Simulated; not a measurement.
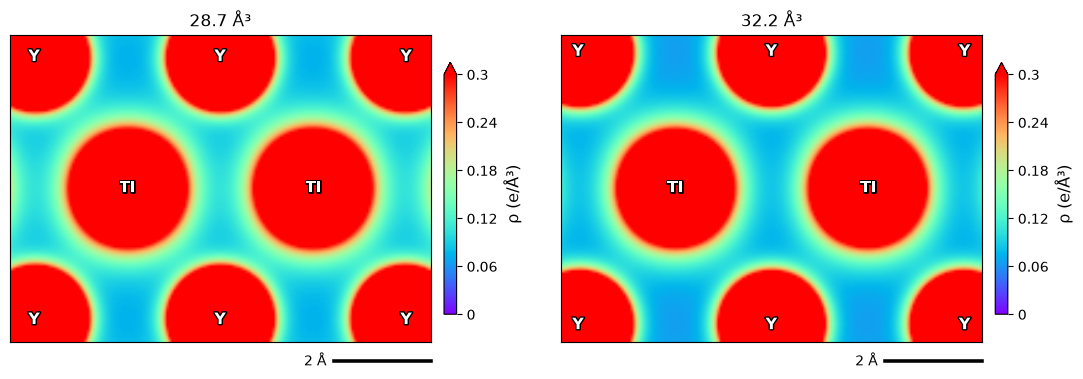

YTl. The valence pseudo-density of cells scaled evenly to different volumes (given per atom above each panel), on the (101̄) plane of each (indices in the axes of the cell below), at one length scale and on one colour scale.

All numbers below come from DFT r2SCAN, scalar-relativistic, plane waves, PAW.

The density is the valence pseudo-density of a PAW calculation; it isn't the true density close to the nuclei.

The largest cell:

```
Y Tl
1.0
     4.00884    0.00000    0.00000
     0.00000    4.00884    0.00000
     0.00000    0.00000    4.00884
Y Tl
1 1
Direct
  0.50000 0.50000 0.50000
  0.00000 0.00000 0.00000
```

| volume (Å³/atom) | Y–Tl contact in the plane (Å) | ρ at its midpoint (e/Å³) | pressure (GPa) | 
| --- | --- | --- | --- |
| 28.70 | 3.341 | 0.133 | −3.1 | 
| 30.42 | 3.406 | ? | ? | 
| 32.21 | 3.472 | 0.112 | −7.1 | 

Question: Estimate the missing row, and compare with the calculation.

Answer: Over the known rows ln ρ falls by 1.31 per Å of Y–Tl distance (the line through the two), which gives 0.122 e/Å³ at 3.406 Å; the calculation gives 0.122 e/Å³. For the pressure, a straight line in volume between the neighbouring rows gives −5.1 GPa; the calculation gives −5.5, lower because pressure rises ever faster on compression.

Time and hardware: 3 timed runs behind this (r2SCAN single point; inputs of 2 atoms) took 19 to 24 s of wall time each, on one thread of Arm Neoverse V1. Launch command: `dft run input.yaml --threads 1 --pin off --max-ram 2560MiB --backend cpu --events-out ev --progress --plain --runs-dir out`. The hosts were shared, and the program was a development build.
